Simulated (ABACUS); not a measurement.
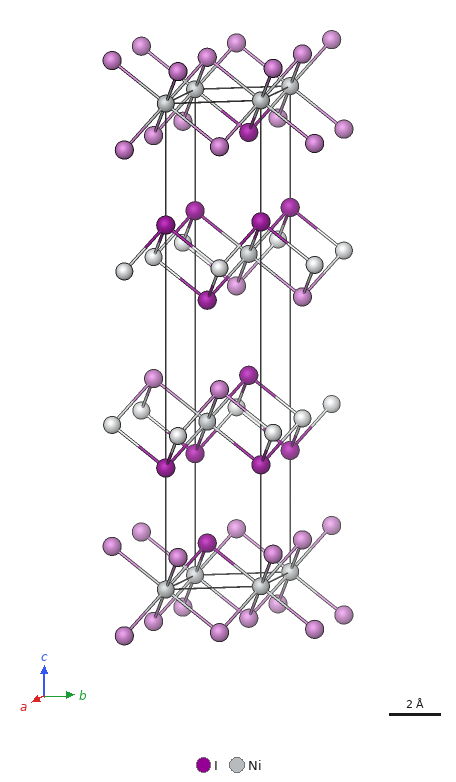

Fig. 1: The structure as given in the input (ball-and-stick view of the cell 3 times as large as that of the calculation, set on its symmetry axes, seen slightly off an axis; neighbours outside the cell are drawn fainter).

**Run report: NiI2, band-structure run (part 1 of 2)**

NiI2 (R-3m, 3 atoms in the cell), computed with Kohn-Sham DFT of a periodic cell, PBE, unnamed-code NC PBE, spin-polarised (ABACUS 3.10.1).

The structure derives from an entry of the Crystallography Open Database. It belongs to a series of runs on one base structure; here: bands on the converged density.

**Log**
```
ABACUS v3.10.1

               Atomic-orbital Based Ab-initio Computation at UStc

 ------------------------------------------------------------------------------------

 READING GENERAL INFORMATION
                           global_out_dir = OUT.NiI2/
                           global_in_card = INPUT
                               pseudo_dir = ./
                              orbital_dir =
                                    DSIZE = 4
                                    GSIZE = 1

 READING UNITCELL INFORMATION
                                    ntype = 2
                  lattice constant (Bohr) = 1.88973
              lattice constant (Angstrom) = 1

 READING ATOM TYPE 1
                               atom label = I
                      L=0, number of zeta = 1
                      L=1, number of zeta = 1
                      L=2, number of zeta = 1
             number of atom for this type = 2
               magnetization of element 1 = 0

 READING ATOM TYPE 2
                               atom label = Ni
                      L=0, number of zeta = 1
                      L=1, number of zeta = 1
                      L=2, number of zeta = 1
             number of atom for this type = 1
               magnetization of element 2 = 1

                        TOTAL ATOM NUMBER = 3
DIRECT COORDINATES
    atom                   x                   y                   z     mag                  vx                  vy                  vz
taud_I1            0.7500000000        0.7500000000        0.7500000000  0.0000        0.0000000000        0.0000000000        0.0000000000
taud_I2            0.2500000000        0.2500000000        0.2500000000  0.0000        0.0000000000        0.0000000000        0.0000000000
taud_Ni1            0.0000000000        0.0000000000        0.0000000000  1.0000        0.0000000000        0.0000000000        0.0000000000

                          Volume (Bohr^3) = 579.376
                             Volume (A^3) = 85.8545

 Lattice vectors: (Cartesian coordinate: in unit of a_0)
             +6.91967                  +0                  +0
             +5.82514            +3.73492                  +0
             +5.82514            +1.70708            +3.32198
 Reciprocal vectors: (Cartesian coordinate: in unit of 2 pi/a_0)
            +0.144515           -0.225392           -0.137587
                   -0           +0.267743           -0.137587
                   +0                  -0           +0.301026
 The esolver type has been set to : ksdft_pw

                PAO radial cut off (Bohr) = 10

 Read in pseudopotential file is I.upf
                     pseudopotential type = NC
          exchange-correlation functional = PBE
                 nonlocal core correction = 1
                        valence electrons = 7
                                     lmax = 3
                           number of zeta = 2
                     number of projectors = 8
                           L of projector = 0
                           L of projector = 0
                           L of projector = 1
                           L of projector = 1
                           L of projector = 2
                           L of projector = 2
                           L of projector = 3
                           L of projector = 3
                PAO radial cut off (Bohr) = 10

 Read in pseudopotential file is Ni.upf
                     pseudopotential type = NC
          exchange-correlation functional = PBE
                 nonlocal core correction = 1
                        valence electrons = 18
                                     lmax = 2
                           number of zeta = 4
                     number of projectors = 6
                           L of projector = 0
                           L of projector = 0
                           L of projector = 1
                           L of projector = 1
                           L of projector = 2
                           L of projector = 2
     initial pseudo atomic orbital number = 18
 The readin total magnetization is 1

 SETUP THE ELECTRONS NUMBER
             electron number of element I = 7
       total electron number of element I = 14
            electron number of element Ni = 18
      total electron number of element Ni = 18
            AUTOSET number of electrons:  = 32
                           occupied bands = 16
                                   NBANDS = 27
                                   NLOCAL = 27

%%%%%%%%%%%%%%%%%%%%%%%%%%%%%%%%%%%%%%%%%%%%%%%%%%%%%%%%%%%%%%%%%%%%%%%%%%%%%%%%%%%%%%%%%%%%%%%%%%%%%%%%%%
 Warning: the number of valence electrons in pseudopotential > 10 for Ni: [Ar] 3d8 4s2
 Pseudopotentials with additional electrons can yield (more) accurate outcomes, but may be less efficient.
 If you're confident that your chosen pseudopotential is appropriate, you can safely ignore this warning.
%%%%%%%%%%%%%%%%%%%%%%%%%%%%%%%%%%%%%%%%%%%%%%%%%%%%%%%%%%%%%%%%%%%%%%%%%%%%%%%%%%%%%%%%%%%%%%%%%%%%%%%%%%

 SETUP THE PLANE WAVE BASIS
 energy cutoff for charge/potential (unit:Ry) = 412
            fft grid for charge/potential = [ 90, 90, 90 ]
                        fft grid division = [ 1, 1, 1 ]
        big fft grid for charge/potential = [ 90, 90, 90 ]
                                     nbxx = 729000
                                     nrxx = 729000

 SETUP PLANE WAVES FOR CHARGE/POTENTIAL
                    number of plane waves = 81793
                         number of sticks = 3019

 PARALLEL PW FOR CHARGE/POTENTIAL
     PROC   COLUMNS(POT)             PW
        1           3019          81793
 --------------- sum -------------------
        1           3019          81793
                            number of |g| = 5734
                                  max |g| = 37.2651
                                  min |g| = 0

----------- Double Check Mixing Parameters Begin ------------
mixing_type: broyden
mixing_beta: 0.4
mixing_gg0: 1
mixing_gg0_min: 0.1
mixing_beta_mag: 1.6
mixing_gg0_mag: 0
mixing_ndim: 8
----------- Double Check Mixing Parameters End ------------

 SETUP K-POINTS
                                    nspin = 2
                                   nkstot = 94
K-POINTS DIRECT COORDINATES
 KPOINTS    DIRECT_X    DIRECT_Y    DIRECT_Z  WEIGHT
       1  0.00000000  0.00000000  0.00000000  1.0000
       2  0.05000000  0.00000000  0.00000000  1.0000
       3  0.10000000  0.00000000  0.00000000  1.0000
       4  0.15000000  0.00000000  0.00000000  1.0000
       5  0.20000000  0.00000000  0.00000000  1.0000
       6  0.25000000  0.00000000  0.00000000  1.0000
       7  0.30000000  0.00000000  0.00000000  1.0000
       8  0.35000000  0.00000000  0.00000000  1.0000
       9  0.40000000  0.00000000  0.00000000  1.0000
      10  0.45000000  0.00000000  0.00000000  1.0000
      11  0.50000000  0.00000000  0.00000000  1.0000
      12  0.50000000  0.01863137 -0.01863137  1.0000
      13  0.50000000  0.03726275 -0.03726275  1.0000
      14  0.50000000  0.05589412 -0.05589412  1.0000
      15  0.50000000  0.07452550 -0.07452550  1.0000
      16  0.50000000  0.09315688 -0.09315688  1.0000
      17  0.50000000  0.11178825 -0.11178825  1.0000
      18  0.50000000  0.13041962 -0.13041962  1.0000
      19  0.50000000  0.14905100 -0.14905100  1.0000
      20  0.50000000  0.16768237 -0.16768237  1.0000
      21  0.50000000  0.18631375 -0.18631375  1.0000
      22  0.81368625  0.50000000  0.18631375  1.0000
      23  0.78231763  0.50000000  0.21768237  1.0000
      24  0.75094900  0.50000000  0.24905100  1.0000
      25  0.71958038  0.50000000  0.28041963  1.0000
      26  0.68821175  0.50000000  0.31178825  1.0000
      27  0.65684312  0.50000000  0.34315687  1.0000
      28  0.62547450  0.50000000  0.37452550  1.0000
      29  0.59410588  0.50000000  0.40589412  1.0000
      30  0.56273725  0.50000000  0.43726275  1.0000
[... 64 further k points ...]

           k-point number in this process = 24
       minimum distributed K point number = 23
                             nks(nspin=2) = 48
                          nkstot(nspin=2) = 188

[... K-POINTS CARTESIAN COORDINATES: 48 rows ...]

[... K-POINTS DIRECT COORDINATES: 48 rows ...]

 SETUP PLANE WAVES FOR WAVE FUNCTIONS
     energy cutoff for wavefunc (unit:Ry) = 103
              fft grid for wave functions = [ 90, 90, 90 ]
                    number of plane waves = 12175
                         number of sticks = 851

 PARALLEL PW FOR WAVE FUNCTIONS
     PROC   COLUMNS(POT)             PW
        1            851          12175
 --------------- sum -------------------
        1            851          12175

 SETUP NONLOCAL PSEUDOPOTENTIALS IN PLANE WAVE BASIS
 I non-local projectors:
 projector 1 L=0
 projector 2 L=0
 projector 3 L=1
 projector 4 L=1
 projector 5 L=2
 projector 6 L=2
 projector 7 L=3
 projector 8 L=3
 Ni non-local projectors:
 projector 1 L=0
 projector 2 L=0
 projector 3 L=1
 projector 4 L=1
 projector 5 L=2
 projector 6 L=2
      TOTAL NUMBER OF NONLOCAL PROJECTORS = 82

 Init Non-Local PseudoPotential table :
 Init Non-Local-Pseudopotential done.

                                     npwx = 10268

 Make real space PAO into reciprocal space.
       max mesh points in Pseudopotential = 1001
     dq(describe PAO in reciprocal space) = 0.01
                                    max q = 1222

 number of pseudo atomic orbitals for I is 2
WARNING: norm of atomic wavefunction # 2 of atomic type I is 0.999992, renormalized

 number of pseudo atomic orbitals for Ni is 4
WARNING: norm of atomic wavefunction # 4 of atomic type Ni is 0.999945, renormalized

 -------------------------------------------
 NONSELF-CONSISTENT
 -------------------------------------------

                                 init_chg = file
 try to read charge from file
 Read in the charge density: OUT.NiI2//NiI2-CHARGE-DENSITY.restart

 PW ALGORITHM --------------- ION=   1  ELEC=   1--------------------------------

 k(1/188) Iter steps (avg)=28 threshold=1e-07

 k(2/188) Iter steps (avg)=24 threshold=1e-07

 k(3/188) Iter steps (avg)=42 threshold=1e-07

 k(4/188) Iter steps (avg)=38 threshold=1e-07

 k(5/188) Iter steps (avg)=34 threshold=1e-07

 k(6/188) Iter steps (avg)=20 threshold=1e-07

 k(7/188) Iter steps (avg)=17 threshold=1e-07

 k(8/188) Iter steps (avg)=19 threshold=1e-07

 k(9/188) Iter steps (avg)=19 threshold=1e-07
 k(10/188) Iter steps (avg)=19 threshold=1e-07
 k(11/188) Iter steps (avg)=16 threshold=1e-07
 k(12/188) Iter steps (avg)=21 threshold=1e-07
 k(13/188) Iter steps (avg)=20 threshold=1e-07
 k(14/188) Iter steps (avg)=19 threshold=1e-07
 k(15/188) Iter steps (avg)=20 threshold=1e-07

 k(16/188) Iter steps (avg)=24 threshold=1e-07

 k(17/188) Iter steps (avg)=25 threshold=1e-07
 k(18/188) Iter steps (avg)=19 threshold=1e-07

 k(19/188) Iter steps (avg)=20 threshold=1e-07

 k(20/188) Iter steps (avg)=18 threshold=1e-07
 k(21/188) Iter steps (avg)=16 threshold=1e-07
 k(22/188) Iter steps (avg)=16 threshold=1e-07
 k(23/188) Iter steps (avg)=21 threshold=1e-07
 k(24/188) Iter steps (avg)=19 threshold=1e-07
 k(25/188) Iter steps (avg)=53 threshold=1e-07
 k(26/188) Iter steps (avg)=24 threshold=1e-07
 k(27/188) Iter steps (avg)=48 threshold=1e-07
 k(28/188) Iter steps (avg)=40 threshold=1e-07
 k(29/188) Iter steps (avg)=36 threshold=1e-07
 k(30/188) Iter steps (avg)=23 threshold=1e-07
 k(31/188) Iter steps (avg)=21 threshold=1e-07
 k(32/188) Iter steps (avg)=16 threshold=1e-07
 k(33/188) Iter steps (avg)=20 threshold=1e-07
 k(34/188) Iter steps (avg)=20 threshold=1e-07
 k(35/188) Iter steps (avg)=16 threshold=1e-07
 k(36/188) Iter steps (avg)=21 threshold=1e-07
 k(37/188) Iter steps (avg)=22 threshold=1e-07
 k(38/188) Iter steps (avg)=20 threshold=1e-07
 k(39/188) Iter steps (avg)=22 threshold=1e-07
 k(40/188) Iter steps (avg)=20 threshold=1e-07
 k(41/188) Iter steps (avg)=23 threshold=1e-07
 k(42/188) Iter steps (avg)=19 threshold=1e-07
 k(43/188) Iter steps (avg)=19 threshold=1e-07
 k(44/188) Iter steps (avg)=16 threshold=1e-07
 k(45/188) Iter steps (avg)=17 threshold=1e-07
 k(46/188) Iter steps (avg)=16 threshold=1e-07
 k(47/188) Iter steps (avg)=18 threshold=1e-07
 k(48/188) Iter steps (avg)=22 threshold=1e-07
[... levels at 48 k points of this process ...]
```

Hardware: the ABACUS run behind this (3 atoms in its input, one SCF iteration) on 4 MPI ranks of Intel Xeon Platinum 8375C (Ice Lake). Launch command: `OMP_NUM_THREADS=1 mpirun -np 4 abacus > log`.
